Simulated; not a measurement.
# Zn9S10: nudged elastic band (part 1 of 2)

The run: nudged elastic band of Zn9S10 (defect cell, 19 atoms in the cell). Method and program: DFT PBE, scalar-relativistic, plane waves, PAW, no spin polarisation.

The structure derives from a Materials Project entry. It belongs to a series of runs on one base structure; here: climbing-image band for the jump of S by 0.67 A.

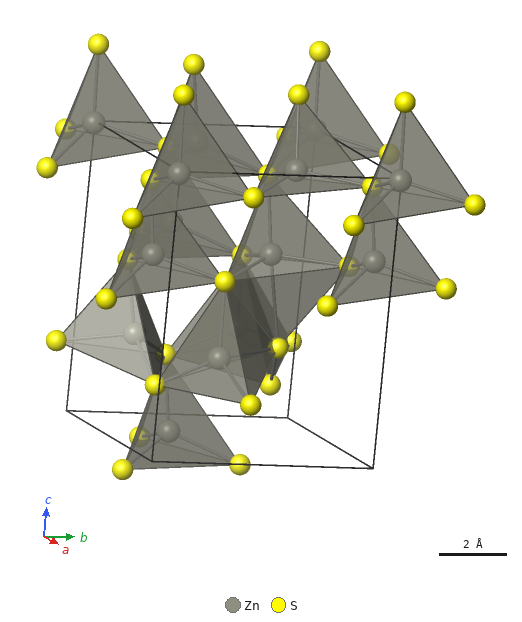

Fig. 1: The starting structure (polyhedral view of the cell of the calculation, seen slightly off an axis; polyhedra are completed across the faces of the cell). An atom can appear more than once, as a periodic image.

### Input
```yaml
crystal:
  lattice:
    - [0.0, -6.6618213655, 0.0]
    - [5.769306538, -3.3309106827, 0.0]
    - [0.0, -2.2206071218, 9.4492875734]
  atoms:
    - { symbol: Zn, position: [0.6660317966, 0.6583690981, 0.9624219179] }
    - { symbol: Zn, position: [0.3385452907, 0.3315008226, 0.9965771823] }
    - { symbol: Zn, position: [0.0034187258, -0.006090266, 0.9944092123] }
    - { symbol: Zn, position: [0.4463018367, 0.6706944272, 0.6343574646] }
    - { symbol: Zn, position: [0.1057490832, 0.3463073561, 0.678741681] }
    - { symbol: Zn, position: [0.7820194345, 1.0018325108, 0.6760641596] }
    - { symbol: Zn, position: [0.1434956323, 0.673662271, 0.3311218671] }
    - { symbol: Zn, position: [0.9249680503, 0.2884161359, 0.3498728699] }
    - { symbol: Zn, position: [0.5380282009, 1.0532634751, 0.3619540123] }
    - { symbol: S, position: [0.6256606881, 0.6690367587, 0.343392753] }
    - { symbol: S, position: [0.2509291575, 0.3183634329, 0.2462268113] }
    - { symbol: S, position: [0.8840625128, 0.0291093984, 0.244424065] }
    - { symbol: S, position: [0.1228464533, 0.6723847446, 0.5744582168] }
    - { symbol: S, position: [0.817409963, 0.3238250753, 0.596405694] }
    - { symbol: S, position: [0.4634062736, 1.0217975378, 0.6043663094] }
    - { symbol: S, position: [0.3493182196, 0.6632563496, 0.891489689] }
    - { symbol: S, position: [0.0273559099, 0.3303447474, 0.9228122601] }
    - { symbol: S, position: [0.6951255135, -0.0039026474, 0.9187522646] }
    - { symbol: S, position: [0.4470276107, -0.2753274354, 0.185741548] }
basis:
  ecutwfc: 420
  xc_grid: 2
kpoints:
  mp_grid: { grid: [2, 2, 2], shift: [0.0, 0.0, 0.0] }
hamiltonian:
  xc: pbe
scf:
  occupations: { method: gaussian, width: 0.02 }
output:
  forces: true
neb:
  images: 5
  f_tol: 0.05
  max_iterations: 70
  order_check: false
  final_atoms:
    - { symbol: Zn, position: [0.657734228, 0.6749642352, 0.9624219179] }
    - { symbol: Zn, position: [0.3306617931, 0.3394235994, 0.9944092123] }
    - { symbol: Zn, position: [0.0033794466, 0.0018325108, 0.9965771823] }
    - { symbol: Zn, position: [0.4503295972, 0.6626389062, 0.6343574646] }
    - { symbol: Zn, position: [0.1171852786, 0.3315008226, 0.6760641596] }
    - { symbol: Zn, position: [0.7853897727, 0.9870259772, 0.678741681] }
    - { symbol: Zn, position: [0.1504912367, 0.6596710623, 0.3311218671] }
    - { symbol: Zn, position: [0.9246250093, 0.2800698582, 0.3619540123] }
    - { symbol: Zn, position: [0.5467175195, 1.0449171975, 0.3498728699] }
    - { symbol: S, position: [0.6280307801, 0.6642965746, 0.343392753] }
    - { symbol: S, position: [0.2465052446, 0.3042239349, 0.244424065] }
    - { symbol: S, position: [0.9026259237, 0.0149699004, 0.2462268113] }
    - { symbol: S, position: [0.1285645313, 0.6609485887, 0.5744582168] }
    - { symbol: S, position: [0.8185371447, 0.3115357956, 0.6043663094] }
    - { symbol: S, position: [0.4745683716, 1.009508258, 0.596405694] }
    - { symbol: S, position: [0.3459079025, 0.6700769837, 0.891489689] }
    - { symbol: S, position: [0.0245561995, 0.3372359807, 0.9187522646] }
    - { symbol: S, position: [0.6910339906, 0.0029885859, 0.9228122601] }
    - { symbol: S, position: [0.5050335086, -0.3913392313, 0.185741548] }
```

Launch command:
```bash
dft run input.yaml --threads 4 --pin off --max-ram 10240MiB --backend cpu --events-out ev --progress --plain --runs-dir out
```

### Log
```
Warning: neb: disabling space-group detection — the band's intermediate images generally break the endpoint symmetry, so no spatial operation reduces the k-mesh or symmetrises the density, except that a semilocal band can use its path's symmetry ahead of convergence; time reversal is kept, so that k and −k are solved as one point where they differ and the mesh holds both, and exact exchange and, on two spinor components, a DFT+U term hold to it where the run has them: on two components no moment then forms, and a state that bears one, which a typed moment (crystal.atoms[].spin; refused beside efield: under a hybrid functional) reaches, can lie lower, under hf by electronvolts; crystal.symmetry.detect: false (a key that needs symmetry detection or time reversal refuses this as the deck is read) with time_reversal: false beside it drops time reversal too
Engine: dft, x86_64-unknown-linux-gnu
Pseudopotentials: kind: paw
Pseudopotential: Zn, paw, valence charge 12, recommended cutoff 420 eV (normal), Zn.paw
Pseudopotential: S, paw, valence charge 6, recommended cutoff 420 eV (normal), S.paw
Functional definition: PBE
  parameter kappa = 0.804
  parameter beta = 0.06672455060314922
  exchange = pbe_x(kappa = kappa, mu = beta*pi^2/3)
  correlation = pbe_c(beta = beta)
parallel-image band execution: 4 concurrent image workers
NEB image 0
Crystal: 19 atoms, lattice volume = 363.175 Å³
Basis set: ecut = 420 eV, 7081 PW (Γ), exchange–correlation on 90×90×144 points (8 copies of the dense FFT grid, shifted against one another)
Bands: 103, of which v1, the nominal top of the filled ones, is band 84 counted from 1 (83 counted from 0)
Symmetry: 1 space group operations
k-points: 8
Non-local potential: Zn, projectors of the file, l = 0: 2, l = 1: 2, l = 2: 3, l = 3: 1
Non-local potential: S, projectors of the file, l = 0: 2, l = 1: 2, l = 2: 2
PAW form: soft (Blöchl's): semilocal exchange-correlation on the pseudo side does not see the compensation charge
PAW one-centre angular grid: Zn, 590 points (default); XC on 64 Gauss nodes
PAW one-centre angular grid: S, 110 points (default); XC on 64 Gauss nodes
Initial density: superposition of atomic densities (neutral atoms: chi_scale 0, normalization atom), corrected by the library's trained network
Initial wavefunctions: pseudopotential atomic-orbital guess
Functional: x = pbe(κ = 0.804, μ = 0.2195149727645171), c = pbe(β = 0.06672455060314922)
SCF iter   1: F=—  HF=-38904.285344 eV  |F-HF|=—  |Δ(HF+E_count)|=         —  Δρ=1.34e-3  dr2=7.14e-3  ethr=1.77e-3  ⟨swp⟩=6.4  Hψ=3603  notcnv=0  defer=47
preconditioner: auto → Resta (q_TF=auto, 2.399 Å⁻¹)  ε∞=6.7  [insulator: Δε(μ)=1.754 eV  Ē_g=10.616 eV  σ=0.020 eV  W_gap=1.00  n_scr=86 (ndim 8)  ℏωp=25.3 eV  f_vac=0.029  D(μ)=0.00/eV (n_scr^D=0)  ε∞_Penn≈6.7]
SCF iter   2: F=—  HF=-38904.283483 eV  |F-HF|=—  |Δ(HF+E_count)|=   1.86e-3  Δρ=7.26e-4  dr2=1.98e-3  ethr=4.25e-6  ⟨swp⟩=2.0  Hψ=1274  notcnv=0  defer=94
SCF iter   3: F=—  HF=-38904.284075 eV  |F-HF|=—  |Δ(HF+E_count)|=   5.92e-4  Δρ=3.43e-4  dr2=3.44e-4  ethr=1.18e-6  ⟨swp⟩=2.0  Hψ=1395  notcnv=0  defer=94
SCF iter   4: F=—  HF=-38904.283961 eV  |F-HF|=—  |Δ(HF+E_count)|=   1.14e-4  Δρ=1.24e-4  dr2=6.05e-5  ethr=2.05e-7  ⟨swp⟩=2.0  Hψ=1315  notcnv=0  defer=94
SCF iter   5: F=—  HF=-38904.283939 eV  |F-HF|=—  |Δ(HF+E_count)|=   2.20e-5  Δρ=4.80e-5  dr2=1.35e-5  ethr=3.60e-8  ⟨swp⟩=2.0  Hψ=1318  notcnv=0  defer=94
SCF iter   6: F=—  HF=-38904.283947 eV  |F-HF|=—  |Δ(HF+E_count)|=   7.41e-6  Δρ=1.61e-5  dr2=1.62e-6  ethr=8.01e-9  ⟨swp⟩=2.2  Hψ=1335  notcnv=0  defer=94
SCF iter   7: F=—  HF=-38904.283948 eV  |F-HF|=—  |Δ(HF+E_count)|=   1.68e-6  Δρ=1.30e-5  dr2=4.30e-7  ethr=9.63e-10  ⟨swp⟩=2.0  Hψ=1394  notcnv=0  defer=94
SCF iter   8: F=-38904.283948 eV  HF=-38904.283948 eV  |F-HF|=2.19e-8  |Δ(HF+E_count)|=   1.24e-7  Δρ=4.25e-6  dr2=5.77e-8  ethr=5.95e-11  ⟨swp⟩=3.0  Hψ=2998  notcnv=0
SCF 1 converged in 8 iterations: F = -38904.283948 eV  dr2 = 5.77e-8
  greatest PAW one-centre occupation: 0.986 electrons in one spin orbital (limit 2), on the Zn atom at site 3 (counted from 0), in its partial waves of l = 2
NSCF: frozen V_eff on 8 k-points
NEB image 6
SCF iter   1: F=—  HF=-38904.285335 eV  |F-HF|=—  |Δ(HF+E_count)|=         —  Δρ=1.35e-3  dr2=7.16e-3  ethr=1.77e-3  ⟨swp⟩=6.4  Hψ=3605  notcnv=0  defer=48
SCF iter   2: F=—  HF=-38904.283492 eV  |F-HF|=—  |Δ(HF+E_count)|=   1.84e-3  Δρ=7.26e-4  dr2=1.98e-3  ethr=4.26e-6  ⟨swp⟩=2.0  Hψ=1270  notcnv=0  defer=91
SCF iter   3: F=—  HF=-38904.284079 eV  |F-HF|=—  |Δ(HF+E_count)|=   5.87e-4  Δρ=3.43e-4  dr2=3.45e-4  ethr=1.18e-6  ⟨swp⟩=2.0  Hψ=1395  notcnv=0  defer=91
SCF iter   4: F=—  HF=-38904.283966 eV  |F-HF|=—  |Δ(HF+E_count)|=   1.13e-4  Δρ=1.24e-4  dr2=6.08e-5  ethr=2.05e-7  ⟨swp⟩=2.0  Hψ=1315  notcnv=0  defer=91
SCF iter   5: F=—  HF=-38904.283939 eV  |F-HF|=—  |Δ(HF+E_count)|=   2.69e-5  Δρ=4.82e-5  dr2=1.36e-5  ethr=3.62e-8  ⟨swp⟩=2.0  Hψ=1318  notcnv=0  defer=91
SCF iter   6: F=—  HF=-38904.283947 eV  |F-HF|=—  |Δ(HF+E_count)|=   7.45e-6  Δρ=1.61e-5  dr2=1.63e-6  ethr=8.08e-9  ⟨swp⟩=2.2  Hψ=1335  notcnv=0  defer=91
SCF iter   7: F=—  HF=-38904.283948 eV  |F-HF|=—  |Δ(HF+E_count)|=   1.68e-6  Δρ=1.30e-5  dr2=4.28e-7  ethr=9.67e-10  ⟨swp⟩=2.0  Hψ=1395  notcnv=0  defer=91
SCF iter   8: F=-38904.283948 eV  HF=-38904.283948 eV  |F-HF|=2.02e-8  |Δ(HF+E_count)|=   1.20e-7  Δρ=4.28e-6  dr2=5.85e-8  ethr=5.95e-11  ⟨swp⟩=3.0  Hψ=3040  notcnv=0
SCF 2 converged in 8 iterations: F = -38904.283948 eV  dr2 = 5.85e-8
[... from here on the iterations of each SCF are left out, up to the last one ...]
NSCF: frozen V_eff on 8 k-points
NEB end point (image 0): max|allowed force component| = 6.776e-3 eV/Å (the criterion of neb.relax_end_points is 1.000e-2)
NEB end point (image 6): max|allowed force component| = 6.777e-3 eV/Å (the criterion of neb.relax_end_points is 1.000e-2)
NEB image 1
preconditioner: auto → Resta (q_TF=auto, 2.399 Å⁻¹)  ε∞=6.7  [insulator: Δε(μ)=1.696 eV  Ē_g=10.623 eV  σ=0.020 eV  W_gap=1.00  n_scr=86 (ndim 8)  ℏωp=25.3 eV  f_vac=0.029  D(μ)=0.00/eV (n_scr^D=0)  ε∞_Penn≈6.7]
SCF 3 converged in 8 iterations: F = -38904.278734 eV  dr2 = 6.34e-8
NEB image 2
preconditioner: auto → Resta (q_TF=auto, 2.399 Å⁻¹)  ε∞=6.6  [insulator: Δε(μ)=1.655 eV  Ē_g=10.629 eV  σ=0.020 eV  W_gap=1.00  n_scr=86 (ndim 8)  ℏωp=25.3 eV  f_vac=0.029  D(μ)=0.00/eV (n_scr^D=0)  ε∞_Penn≈6.6]
SCF 4 converged in 8 iterations: F = -38904.269957 eV  dr2 = 6.57e-8
NEB image 3
preconditioner: auto → Resta (q_TF=auto, 2.399 Å⁻¹)  ε∞=6.6  [insulator: Δε(μ)=1.640 eV  Ē_g=10.631 eV  σ=0.020 eV  W_gap=1.00  n_scr=86 (ndim 8)  ℏωp=25.3 eV  f_vac=0.029  D(μ)=0.00/eV (n_scr^D=0)  ε∞_Penn≈6.6]
SCF 5 converged in 8 iterations: F = -38904.266017 eV  dr2 = 6.57e-8
NEB image 4
SCF 6 converged in 8 iterations: F = -38904.269957 eV  dr2 = 6.30e-8
NEB image 5
SCF 7 converged in 8 iterations: F = -38904.278734 eV  dr2 = 6.45e-8
NEB iter   1: max|band force component| = 3.159e-1 eV/Å  barrier→ = 0.0179 eV  barrier← = 0.0179 eV  CI = image 3  Δτ_max = 0.0219 Å  (56 SCF iters)
NEB image 1
Initial density: handed on by an earlier stage of this run
Initial wavefunctions: those handed on with the density
preconditioner: auto → Resta (q_TF=auto, 2.399 Å⁻¹)  ε∞=6.7  [insulator: Δε(μ)=1.700 eV  Ē_g=10.619 eV  σ=0.020 eV  W_gap=1.00  n_scr=86 (ndim 8)  ℏωp=25.3 eV  f_vac=0.029  D(μ)=0.00/eV (n_scr^D=0)  ε∞_Penn≈6.7]
SCF 8 converged in 6 iterations: F = -38904.281305 eV  dr2 = 8.00e-8
NEB image 2
preconditioner: auto → Resta (q_TF=auto, 2.399 Å⁻¹)  ε∞=6.7  [insulator: Δε(μ)=1.659 eV  Ē_g=10.622 eV  σ=0.020 eV  W_gap=1.00  n_scr=86 (ndim 8)  ℏωp=25.3 eV  f_vac=0.029  D(μ)=0.00/eV (n_scr^D=0)  ε∞_Penn≈6.7]
SCF 9 converged in 7 iterations: F = -38904.276375 eV  dr2 = 3.50e-8
NEB image 3
preconditioner: auto → Resta (q_TF=auto, 2.399 Å⁻¹)  ε∞=6.7  [insulator: Δε(μ)=1.643 eV  Ē_g=10.623 eV  σ=0.020 eV  W_gap=1.00  n_scr=86 (ndim 8)  ℏωp=25.3 eV  f_vac=0.029  D(μ)=0.00/eV (n_scr^D=0)  ε∞_Penn≈6.7]
SCF 10 converged in 7 iterations: F = -38904.274075 eV  dr2 = 4.32e-8
NEB image 4
SCF 11 converged in 7 iterations: F = -38904.276375 eV  dr2 = 3.61e-8
NEB image 5
SCF 12 converged in 6 iterations: F = -38904.281305 eV  dr2 = 7.99e-8
NEB iter   2: max|band force component| = 1.201e-1 eV/Å  barrier→ = 0.0099 eV  barrier← = 0.0099 eV  CI = image 3  Δτ_max = 0.0198 Å  (33 SCF iters)
NEB image 1
preconditioner: auto → Resta (q_TF=auto, 2.399 Å⁻¹)  ε∞=6.7  [insulator: Δε(μ)=1.700 eV  Ē_g=10.617 eV  σ=0.020 eV  W_gap=1.00  n_scr=86 (ndim 8)  ℏωp=25.3 eV  f_vac=0.029  D(μ)=0.00/eV (n_scr^D=0)  ε∞_Penn≈6.7]
SCF 13 converged in 6 iterations: F = -38904.281967 eV  dr2 = 2.47e-8
NEB image 2
preconditioner: auto → Resta (q_TF=auto, 2.399 Å⁻¹)  ε∞=6.7  [insulator: Δε(μ)=1.655 eV  Ē_g=10.620 eV  σ=0.020 eV  W_gap=1.00  n_scr=86 (ndim 8)  ℏωp=25.3 eV  f_vac=0.029  D(μ)=0.00/eV (n_scr^D=0)  ε∞_Penn≈6.7]
SCF 14 converged in 7 iterations: F = -38904.278002 eV  dr2 = 1.43e-8
NEB image 3
preconditioner: auto → Resta (q_TF=auto, 2.399 Å⁻¹)  ε∞=6.7  [insulator: Δε(μ)=1.638 eV  Ē_g=10.621 eV  σ=0.020 eV  W_gap=1.00  n_scr=86 (ndim 8)  ℏωp=25.3 eV  f_vac=0.029  D(μ)=0.00/eV (n_scr^D=0)  ε∞_Penn≈6.7]
SCF 15 converged in 7 iterations: F = -38904.276095 eV  dr2 = 1.87e-8
NEB image 4
SCF 16 converged in 7 iterations: F = -38904.278002 eV  dr2 = 1.43e-8
NEB image 5
iter 1 solved again at ethr=1.90e-7 eV; its pass at ethr=3.10e-3 eV (dr2=3.19e-4 eV) is discarded
SCF iter   1: F=—  HF=-38904.282068 eV  |F-HF|=—  |Δ(HF+E_count)|=         —  Δρ=4.60e-4  dr2=3.33e-4  ethr=1.90e-7  ⟨swp⟩=2.5  Hψ=3422  notcnv=0
SCF iter   2: F=—  HF=-38904.282002 eV  |F-HF|=—  |Δ(HF+E_count)|=   6.57e-5  Δρ=2.35e-4  dr2=8.45e-5  ethr=1.90e-7  ⟨swp⟩=2.6  Hψ=1342  notcnv=0
SCF iter   3: F=—  HF=-38904.281968 eV  |F-HF|=—  |Δ(HF+E_count)|=   3.43e-5  Δρ=4.40e-5  dr2=5.15e-6  ethr=5.03e-8  ⟨swp⟩=2.0  Hψ=1393  notcnv=0
SCF iter   4: F=—  HF=-38904.281968 eV  |F-HF|=—  |Δ(HF+E_count)|=   8.49e-8  Δρ=3.05e-5  dr2=2.35e-6  ethr=3.07e-9  ⟨swp⟩=2.0  Hψ=1421  notcnv=0
SCF iter   5: F=—  HF=-38904.281967 eV  |F-HF|=—  |Δ(HF+E_count)|=   8.90e-7  Δρ=8.16e-6  dr2=2.68e-7  ethr=1.40e-9  ⟨swp⟩=2.0  Hψ=1386  notcnv=0
SCF iter   6: F=-38904.281967 eV  HF=-38904.281967 eV  |F-HF|=1.78e-9  |Δ(HF+E_count)|=   1.09e-8  Δρ=2.12e-6  dr2=2.46e-8  ethr=5.95e-11  ⟨swp⟩=4.0  Hψ=2872  notcnv=0
SCF 17 converged in 6 iterations: F = -38904.281967 eV  dr2 = 2.46e-8
NEB image 1
NSCF: frozen V_eff on 8 k-points
NEB image 2
NSCF: frozen V_eff on 8 k-points
NEB image 4
NSCF: frozen V_eff on 8 k-points
NEB image 5
NSCF: frozen V_eff on 8 k-points
NEB image 3
NSCF: frozen V_eff on 8 k-points
the band table was solved once a step of the walk had ended and its energy, with any forces and stress, was formed, with the checks that follow a solve (3484 applications of the Hamiltonian). They found nothing against the state; the energy, forces and stress were not computed again (output.eigenvalues in the input reference)
NEB iter   3: max|band force component| = 2.826e-2 eV/Å  barrier→ = 0.0079 eV  barrier← = 0.0079 eV  CI = image 3  Δτ_max = 0.0000 Å  (33 SCF iters)
```

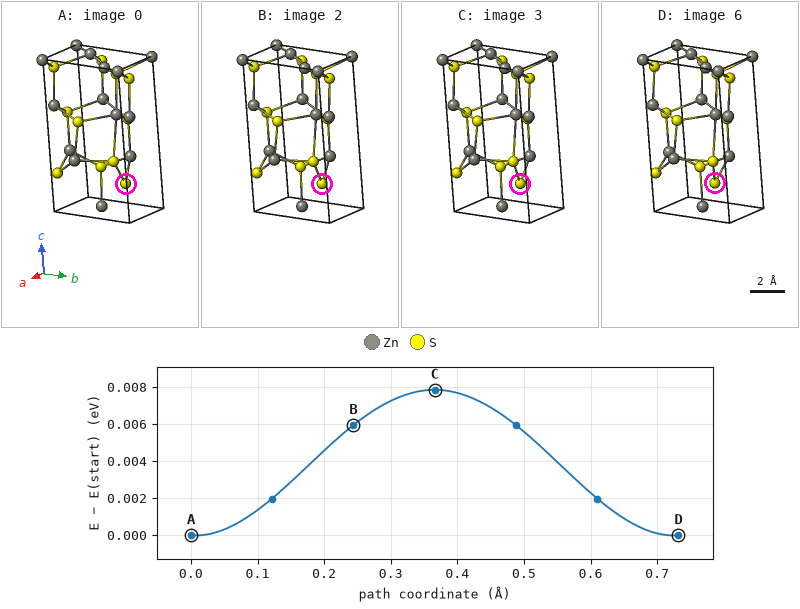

Fig. 2: Images of the last band (counted from 0; ball-and-stick, reduced simulation cell, seen slightly off an axis), with the moving atom and its periodic copies ringed, above the energy along the path; the line is a cubic interpolation that uses the forces. The highest image is number 3, 0.008 eV above the start and 0.008 eV above the end (the climbing image); start and end have the same energy. The path is 0.73 Å long, and S19 moves most (0.67 Å). The band converged in 3 iterations.

```
SCF converged after 7 iterations
Free energy (F): -38904.276095 eV
Harris-Foulkes:  -38904.276095 eV  (|F-HF|=2.75e-8)
Internal energy: -38904.276095 eV  (E = F + TS)
E sigma→0 (E₀):  -38904.276095 eV
Fermi energy:    7.500476 eV
--- Per-component energies (eV) ---
  E_band       = 91.507659
  E_kinetic    = 2262.167916
  E_local      = -18479.830488  (includes V_loc(G=0)·N_el)
  E_nonlocal   = 5813.306859
  E_hartree    = 7733.943471
  E_xc         = -2210.929763
  E_vxc        = -1349.080480  (∫ρ·V_xc dr)
  E_paw        = -22455.528158  (= ΣΔE_a)
  E_vpaw       = -3622.952518  (= ΣTr[D̂ρ^β])
  E_aug_tail   = -0.003221  (compensation charges beyond the density's cutoff)
  E_ewald      = -11567.402711
  E_smearing   = -0.000000  (= −TS)
  E_closure    = 0.000000  (closes the sum)
  Σ components = -38904.276095   (vs F -38904.276095, Δ=0.00e0)
--- Forces (eV/Å), atoms counted from 1 ---
  atom   1  Zn    -0.00000013    -0.01896008    -0.01832246
  atom   2  Zn     0.00464150    -0.00858485     0.00587408
  atom   3  Zn    -0.00464136    -0.00858496     0.00587432
  atom   4  Zn     0.00000001     0.00270107    -0.00240296
  atom   5  Zn    -0.00479463    -0.00037668    -0.00132692
  atom   6  Zn     0.00479466    -0.00037686    -0.00132707
  atom   7  Zn     0.00000019     0.00313330     0.00439892
  atom   8  Zn     0.00293921     0.00513241    -0.00293898
  atom   9  Zn    -0.00293946     0.00513190    -0.00293912
  atom  10  S      0.00000013     0.02825939    -0.01775592
  atom  11  S      0.00769519    -0.01117627    -0.00609645
  atom  12  S     -0.00769525    -0.01117611    -0.00609682
  atom  13  S      0.00000007     0.00383055     0.00243784
  atom  14  S     -0.00133672    -0.00399132     0.00338043
  atom  15  S      0.00133653    -0.00399078     0.00338048
  atom  16  S      0.00000048     0.00223195     0.01034283
  atom  17  S      0.00392703     0.00777309     0.00101163
  atom  18  S     -0.00392754     0.00777238     0.00101156
  atom  19  S      0.00000008     0.00124403     0.02150333
  max |Σ_I F_I| component: 8.73e-6 eV/Å
--- Band table (eV; the first three rows and the last of 8) ---
```

Time and hardware: the PBE path search behind this (19 atoms in its input) took 74 s of wall time on 4 threads of virtual AMD Turin (Zen 5), with a peak memory of 2.2 GiB. The host was shared, and the program was a development build.
